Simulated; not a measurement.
**Single-point calculation of CoSi (part 2 of 2)**

The same run, continued: CoSi (Pm-3m, 2 atoms in the cell); DFT, PBE, PAW with the program's default frozen-core files, scalar-relativistic, spin-polarised; cutoff 420 eV, 14×14×14 k-mesh, Fermi–Dirac smearing of 0.03 eV, collinear spins. The structure derives from a Materials Project entry. Its volume is 0.80 times that of the source entry. It belongs to a series of runs on one base structure; here: volume scaled by 0.8, start moments a quarter as large, PAW files.

Output, continued:
```
SCF iter  39: F=-5761.897475 eV  HF=-5761.897475 eV  |F-HF|=1.20e-9  |Δ(HF+E_count)|=   5.23e-7  Δρ=8.63e-6 (↑8.63e-6 ↓4.95e-6)  dr2=2.55e-9  dr2_m=7.06e-9  M=0.080 μB ∫|m|=0.083 μB  β_m=0.29  ethr=1.00e-12  ⟨swp⟩=4.6  Hψ=24752  notcnv=0
iter 40 did not close the SCF: its close was put off for a magnetic moment that had not settled (scf_convergence_deferred on its scf_iter line)
SCF iter  40: F=-5761.897474 eV  HF=-5761.897475 eV  |F-HF|=3.42e-8  |Δ(HF+E_count)|=   4.38e-7  Δρ=1.58e-5 (↑1.58e-5 ↓5.19e-6)  dr2=4.33e-8  dr2_m=6.69e-9  M=0.092 μB ∫|m|=0.095 μB  β_m=0.22  ethr=1.00e-12  ⟨swp⟩=4.8  Hψ=25964  notcnv=0  recentre
iter 41 did not close the SCF: its close was put off for a magnetic moment that had not settled (scf_convergence_deferred on its scf_iter line)
SCF iter  41: F=-5761.897475 eV  HF=-5761.897475 eV  |F-HF|=1.69e-8  |Δ(HF+E_count)|=   8.30e-8  Δρ=1.24e-5 (↑1.24e-5 ↓3.15e-6)  dr2=2.18e-8  dr2_m=5.18e-9  M=0.090 μB ∫|m|=0.093 μB  β_m=0.68  ethr=1.00e-12  ⟨swp⟩=4.3  Hψ=20775  notcnv=0
SCF iter  42: F=—  HF=-5761.897473 eV  |F-HF|=—  |Δ(HF+E_count)|=   1.19e-6  Δρ=3.89e-5 (↑3.89e-5 ↓1.07e-5)  dr2=1.21e-7  dr2_m=8.74e-8  M=0.106 μB ∫|m|=0.109 μB  β_m=0.65  ethr=1.00e-12  ⟨swp⟩=5.2  Hψ=12003  notcnv=0  recentre
iter 43 did not close the SCF: its close was put off for a magnetic moment that had not settled (scf_convergence_deferred on its scf_iter line)
SCF iter  43: F=-5761.897475 eV  HF=-5761.897475 eV  |F-HF|=3.44e-9  |Δ(HF+E_count)|=   1.43e-6  Δρ=8.97e-6 (↑8.97e-6 ↓3.07e-6)  dr2=5.14e-9  dr2_m=5.38e-9  M=0.083 μB ∫|m|=0.086 μB  β_m=0.82  ethr=1.00e-12  ⟨swp⟩=5.0  Hψ=27467  notcnv=0
iter 44 did not close the SCF: its close was put off for a magnetic moment that had not settled (scf_convergence_deferred on its scf_iter line)
SCF iter  44: F=-5761.897475 eV  HF=-5761.897475 eV  |F-HF|=4.81e-9  |Δ(HF+E_count)|=   4.89e-8  Δρ=9.81e-6 (↑9.81e-6 ↓3.01e-6)  dr2=6.80e-9  dr2_m=6.06e-9  M=0.082 μB ∫|m|=0.084 μB  β_m=0.91  ethr=1.00e-12  ⟨swp⟩=4.1  Hψ=20347  notcnv=0
iter 45 did not close the SCF: its close was put off for a magnetic moment that had not settled (scf_convergence_deferred on its scf_iter line)
SCF iter  45: F=-5761.897475 eV  HF=-5761.897475 eV  |F-HF|=6.35e-9  |Δ(HF+E_count)|=   1.84e-7  Δρ=1.19e-5 (↑1.19e-5 ↓3.96e-6)  dr2=9.23e-9  dr2_m=9.32e-9  M=0.077 μB ∫|m|=0.080 μB  β_m=0.96  ethr=1.00e-12  ⟨swp⟩=4.2  Hψ=21707  notcnv=0
iter 46 did not close the SCF: its close was put off for a magnetic moment that had not settled (scf_convergence_deferred on its scf_iter line)
SCF iter  46: F=-5761.897475 eV  HF=-5761.897475 eV  |F-HF|=5.40e-9  |Δ(HF+E_count)|=   4.18e-8  Δρ=1.12e-5 (↑1.12e-5 ↓3.85e-6)  dr2=7.93e-9  dr2_m=8.49e-9  M=0.078 μB ∫|m|=0.081 μB  β_m=0.98  ethr=1.00e-12  ⟨swp⟩=4.0  Hψ=19790  notcnv=0
iter 47 did not close the SCF: its close was put off for a magnetic moment that had not settled (scf_convergence_deferred on its scf_iter line)
SCF iter  47: F=-5761.897475 eV  HF=-5761.897475 eV  |F-HF|=5.06e-9  |Δ(HF+E_count)|=   3.47e-8  Δρ=1.08e-5 (↑1.08e-5 ↓3.71e-6)  dr2=7.43e-9  dr2_m=7.89e-9  M=0.079 μB ∫|m|=0.082 μB  β_m=0.02  ethr=1.00e-12  ⟨swp⟩=4.0  Hψ=19875  notcnv=0
iter 48 did not close the SCF: its close was put off for a magnetic moment that had not settled (scf_convergence_deferred on its scf_iter line)
SCF iter  48: F=-5761.897475 eV  HF=-5761.897475 eV  |F-HF|=5.08e-9  |Δ(HF+E_count)|=   1.12e-8  Δρ=1.07e-5 (↑1.07e-5 ↓3.64e-6)  dr2=7.45e-9  dr2_m=7.65e-9  M=0.079 μB ∫|m|=0.082 μB  β_m=0.01  ethr=1.00e-12  ⟨swp⟩=4.0  Hψ=17992  notcnv=0
iter 49 did not close the SCF: its close was put off for a magnetic moment that had not settled (scf_convergence_deferred on its scf_iter line)
SCF iter  49: F=-5761.897475 eV  HF=-5761.897475 eV  |F-HF|=4.98e-9  |Δ(HF+E_count)|=   9.72e-9  Δρ=1.06e-5 (↑1.06e-5 ↓3.58e-6)  dr2=7.28e-9  dr2_m=7.52e-9  M=0.080 μB ∫|m|=0.082 μB  β_m=0.02  ethr=1.00e-12  ⟨swp⟩=4.0  Hψ=17718  notcnv=0
iter 50 did not close the SCF: its close was put off for a magnetic moment that had not settled (scf_convergence_deferred on its scf_iter line)
SCF iter  50: F=-5761.897475 eV  HF=-5761.897475 eV  |F-HF|=3.46e-9  |Δ(HF+E_count)|=   1.13e-7  Δρ=8.62e-6 (↑8.62e-6 ↓3.21e-6)  dr2=4.83e-9  dr2_m=5.24e-9  M=0.082 μB ∫|m|=0.085 μB  β_m=0.06  ethr=1.00e-12  ⟨swp⟩=4.2  Hψ=21048  notcnv=0
iter 51 did not close the SCF: its close was put off for a magnetic moment that had not settled (scf_convergence_deferred on its scf_iter line)
SCF iter  51: F=-5761.897474 eV  HF=-5761.897474 eV  |F-HF|=1.41e-8  |Δ(HF+E_count)|=   4.29e-7  Δρ=1.35e-5 (↑1.35e-5 ↓2.91e-6)  dr2=1.78e-8  dr2_m=9.46e-9  M=0.094 μB ∫|m|=0.097 μB  β_m=0.05  ethr=1.00e-12  ⟨swp⟩=4.8  Hψ=25693  notcnv=0  recentre
SCF iter  52: F=-5761.897475 eV  HF=-5761.897475 eV  |F-HF|=8.40e-9  |Δ(HF+E_count)|=   1.48e-7  Δρ=1.03e-5 (↑1.03e-5 ↓2.30e-6)  dr2=1.12e-8  dr2_m=5.02e-9  M=0.090 μB ∫|m|=0.093 μB  ethr=1.00e-12  ⟨swp⟩=4.2  Hψ=21368  notcnv=0
The SCF converged. Along the directions that its mixing steps explored, a Ritz value of the dielectric operator 1 − χ₀K read negative at each of the last 4 readings (its real part and the size of its imaginary part sum to between -0.0028 and -0.00030).
SCF 1 converged in 52 iterations: F = -5761.897475 eV  dr2 = 1.12e-8
  greatest PAW one-centre occupation: 1.001 electrons in one spin orbital (limit 2), on the Co atom at site 0 (counted from 0), in its partial waves of l = 1
No search for a lower state was made along the close's negative reading: the deck asks for none (scf.lower_state_search: off) (following: asked_to_warn; scf.lower_state_search in the input reference).
SCF converged after 52 iterations
Magnetization: 0.0905 μB (10.5452 up, 10.4548 down)
Absolute magnetization: 0.0933 μB (∫|ρ↑−ρ↓|, with the PAW one-centre terms)
Spin contamination: 0.0002 ħ² per cell (⟨S²⟩ above its minimum at these occupations)
Per-site moments (μB) at R_I (Å): [(0.08737938389360146, 0.9223683488945343), (0.002228780738592198, 0.9223683488945343)]
Free energy (F): -5761.897475 eV
Harris-Foulkes:  -5761.897475 eV  (|F-HF|=8.40e-9)
Internal energy: -5761.892780 eV  (E = F + TS)
E sigma→0 (E₀):  -5761.895127 eV
Entropy (-TS):   -0.004694 eV (-2.347 meV/atom)
Fermi energy:    22.493448 eV
--- Per-component energies (eV) ---
  E_band       = -138.442670
  E_kinetic    = 518.810180
  E_local      = -3207.344013  (includes V_loc(G=0)·N_el)
  E_nonlocal   = 485.265469
  E_hartree    = 1415.490087
  E_xc         = -222.440980
  E_vxc        = -263.160833  (∫ρ·V_xc dr)
  E_paw        = -2034.442004  (= ΣΔE_a)
  E_vpaw       = -503.001658  (= ΣTr[D̂ρ^β])
  E_aug_tail   = 0.000133  (compensation charges beyond the density's cutoff)
  E_ewald      = -2717.231651
  E_smearing   = -0.004694  (= −TS)
  E_closure    = -0.000000  (closes the sum)
  Σ components = -5761.897475   (vs F -5761.897475, Δ=0.00e0)
--- Forces (eV/Å), atoms counted from 1 ---
  atom   1  Co    -0.00000000     0.00000000     0.00000000
  atom   2  Si     0.00000000    -0.00000000    -0.00000000
  max |Σ_I F_I| component: 1.82e-30 eV/Å
--- Stress (GPa, compression-positive) ---
       78.400653      -0.000000       0.000000
       -0.000000      78.400653       0.000000
        0.000000       0.000000      78.400653
  P = ⅓ Tr σ = 78.4007 GPa (784.007 kbar)
--- Band table (eV; the first three rows and the last of 240) ---
  k-point 0 ↑: bands = ["-73.1209", "-36.4253", "-36.4253", "-36.4253", "6.1050", "17.1785", "17.1785", "20.7401", "20.7401", "20.7401", "26.2315", "26.2315", "26.2315", "30.6760", "30.6760"]
  k-point 1 ↑: bands = ["-73.1203", "-36.4325", "-36.4247", "-36.4247", "6.2222", "17.1267", "17.2267", "20.6201", "20.6201", "20.7511", "25.5054", "26.4426", "26.4426", "30.5976", "31.4142"]
  k-point 2 ↑: bands = ["-73.1184", "-36.4526", "-36.4231", "-36.4231", "6.5709", "16.9151", "17.3650", "20.3160", "20.3160", "20.7819", "24.1882", "27.0229", "27.0229", "30.3698", "32.7748"]
  k-point 119 ↓: bands = ["-72.9761", "-36.4331", "-36.4331", "-36.4331", "14.9846", "14.9846", "14.9846", "21.9939", "21.9939", "22.3758", "23.4804", "23.4804", "23.4804", "27.2420", "27.2420"]
```

File rho_z.tsv:
```
# z_ang	rho[e/angstrom^3]	rho_spin[e/angstrom^3]
# format = dft-planar-average/11
# lattice	2.581961767	0.000000000	0.000000000
# lattice	0.000000000	2.581961767	0.000000000
# lattice	0.000000000	0.000000000	2.581961767
# sites	2
# site	27	0.000000000	0.000000000	0.000000000
# site	14	1.290980884	1.290980884	1.290980884
0.000000	3.550566e0	2.282761e-2
0.143442	3.057762e0	1.739859e-2
0.286885	2.055763e0	8.645439e-3
0.430327	1.241540e0	4.143824e-3
0.573769	7.916200e-1	2.569750e-3
0.717212	5.767698e-1	1.670778e-3
0.860654	4.736609e-1	8.983765e-4
1.004096	4.215950e-1	4.304558e-4
1.147539	3.937998e-1	1.491213e-4
1.290981	3.849217e-1	6.568299e-5
1.434423	3.937998e-1	1.491213e-4
1.577866	4.215950e-1	4.304558e-4
1.721308	4.736609e-1	8.983765e-4
1.864750	5.767698e-1	1.670778e-3
2.008192	7.916200e-1	2.569750e-3
2.151635	1.241540e0	4.143824e-3
2.295077	2.055763e0	8.645439e-3
2.438519	3.057762e0	1.739859e-2
```

File v_z.tsv:
```
# z_ang	v_es[eV]	v_tot_up[eV]	v_tot_dn[eV]
# format = dft-planar-average/11
# xc	pbe
# density_cutoff_ev	1680
# datasets	Co=:simpson_from_first_knot:soft	Si=:simpson_from_first_knot:soft
# lattice	2.581961767	0.000000000	0.000000000
# lattice	0.000000000	2.581961767	0.000000000
# lattice	0.000000000	0.000000000	2.581961767
# sites	2
# site	27	0.000000000	0.000000000	0.000000000
# site	14	1.290980884	1.290980884	1.290980884
0.000000	4.259921e0	-1.158073e1	-1.155794e1
0.143442	4.703274e0	-1.094023e1	-1.092289e1
0.286885	5.897804e0	-9.197188e0	-9.190449e0
0.430327	7.505538e0	-6.886565e0	-6.884300e0
0.573769	8.712127e0	-4.950654e0	-4.942676e0
0.717212	8.838418e0	-4.290603e0	-4.276038e0
0.860654	7.882897e0	-5.167111e0	-5.152846e0
1.004096	6.270846e0	-6.968757e0	-6.963555e0
1.147539	4.863017e0	-8.543885e0	-8.548635e0
1.290981	4.338641e0	-9.122907e0	-9.130411e0
1.434423	4.863017e0	-8.543885e0	-8.548635e0
1.577866	6.270846e0	-6.968757e0	-6.963555e0
1.721308	7.882897e0	-5.167111e0	-5.152846e0
1.864750	8.838418e0	-4.290603e0	-4.276038e0
2.008192	8.712127e0	-4.950654e0	-4.942676e0
2.151635	7.505538e0	-6.886565e0	-6.884300e0
2.295077	5.897804e0	-9.197188e0	-9.190449e0
2.438519	4.703274e0	-1.094023e1	-1.092289e1
```

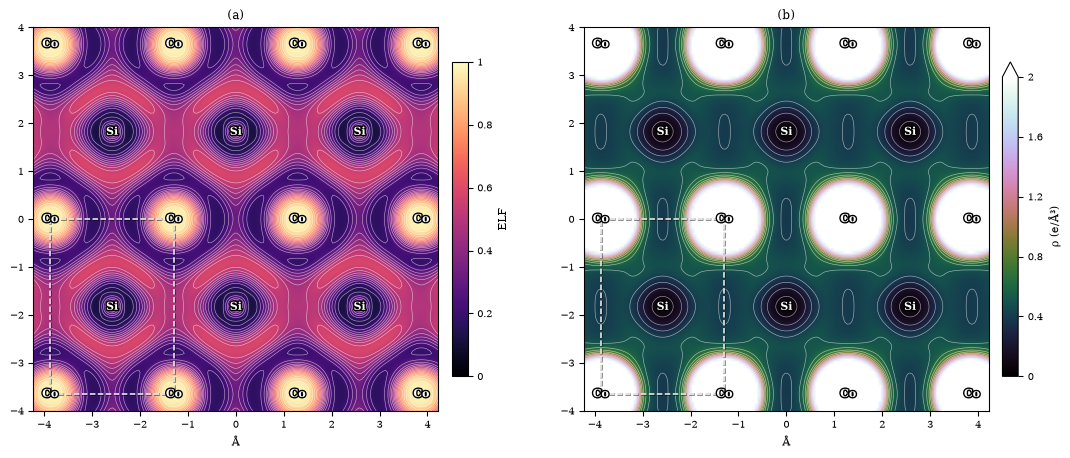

Fig. 1: (a) ELF; (b) valence pseudo-density on the (011) plane of the conventional cell. Atoms in the plane: Co and Si. Co–Si (2.24 Å): ρ at the midpoint is about 0.54 e/Å³; the ELF is about 0.40 at the midpoint. Away from the nuclei the density in this plane falls to 0.38 e/Å³ at its lowest. The strong features right at Co lie inside the PAW spheres (semicore, d or f shells) and say nothing about bonding. The plotted fields are those of the smooth pseudo-waves, so they aren't physical inside the PAW spheres.

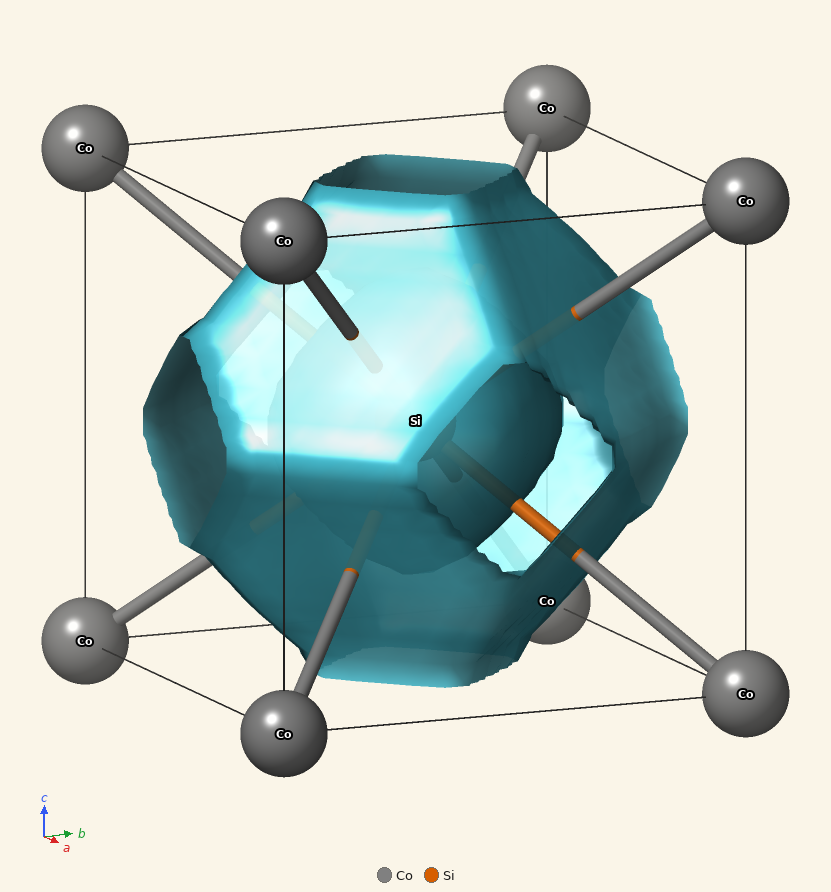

Fig. 2: Isosurface of the ELF at 0.45 (cyan), seen slightly off an axis. Only the valence region is drawn (cores and ρ < 0.01 e/Å³ removed). Sticks mark near contacts. The outline is the cell set on symmetry axes. Along the contacts the grid gives the following. Co–Si (2.24 Å): the ELF is about 0.40 at the midpoint.

The run was set up as follows.

The input:
```yaml
crystal:
  lattice:
    - [2.5819617674, 0.0, 0.0]
    - [0.0, 2.5819617674, 0.0]
    - [0.0, 0.0, 2.5819617674]
  atoms:
    - { symbol: Co, position: [0.0, 0.0, 0.0], spin: 0.5 }
    - { symbol: Si, position: [0.5, 0.5, 0.5] }
magnetization:
  spin_polarized: true
kpoints:
  mp_grid: { grid: [14, 14, 14] }
scf:
  occupations: { method: fermi_dirac, width: 0.03 }
  lower_state_search: "off"
hamiltonian:
  xc: pbe
  pseudopotentials: { kind: paw }
output:
  forces: true
  stress: true
  eigenvalues: true
  write_density: true
  write_potential: true
  elf: true
  volumetric_format: npy
```

Launch command:
```bash
dft run input.yaml --threads 1 --pin off --max-ram 3072MiB --backend cpu --events-out ev --progress --plain --runs-dir out
```

Key numbers:

| quantity | value |
| --- | --- |
| outcome | converged |
| space group (tolerance 0.01 Å) | Pm-3m (221) |
| electrons treated | 21 |
| free energy | −5761.8975 eV |
| Fermi energy | 22.493 eV |
| net moment of the cell | 0.09 μB |
| integrated absolute moment | 0.09 μB |
| pressure | 78.40 GPa |
| largest force (length of the vector) | under 0.001 eV/Å |
| hardware | 1 thread of Arm Neoverse V2, 24 GiB of memory available, shared host |
| wall time | 35 s |
| peak memory | 0.32 GiB |

Remarks:

The program warns: the magnetisation did not meet its threshold; a screening estimate came out negative during mixing. The cell is under a pressure of 78 GPa at this level, so it is not at its volume of zero pressure.
